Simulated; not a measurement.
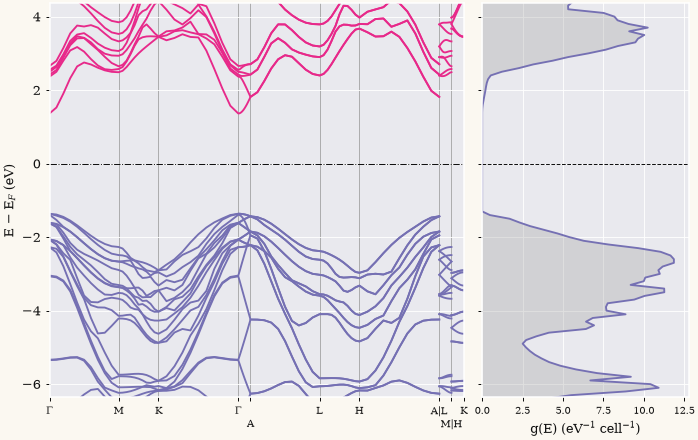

Band structure and density of states. Energies are counted from the Fermi level.

Which system does the plot belong to?
A. Zn$_{7}$Se$_{8}$, space group R3m, 15 atoms in the cell; PBE
B. TaO$_{2}$, space group P4_2/mnm, 6 atoms in the cell; PBEsol
C. ZnS, space group P6_3mc (No. 186), 12 atoms in the cell; r2SCAN

C. A semiconductor. The gap along this path is 2.73 eV and direct: both edges lie at Γ. Two bands meet at the valence-band top at Γ: it is doubly degenerate (spin aside). The next level lies only 0.03 eV lower. The top valence band spans 1.6 eV and the lowest conduction band 2.3 eV. A hexagonal (primitive) lattice: the path Γ–M–K–Γ–A–L–H–A|L–M|H–K runs through the special points of its Brillouin zone.

DFT r2SCAN, scalar-relativistic, plane waves, PAW, no spin polarisation, 6×6×2 k mesh, 500 eV cutoff.

Cost: 3 timed runs behind this (inputs of 6 to 15 atoms) took 67 s to 2.1 min of wall time each, on 1 to 4 threads of Intel Xeon 6975P-C (Granite Rapids) or Intel Xeon Platinum 8488C (Sapphire Rapids). The hosts were shared, so the times are rough. The program was a development build.
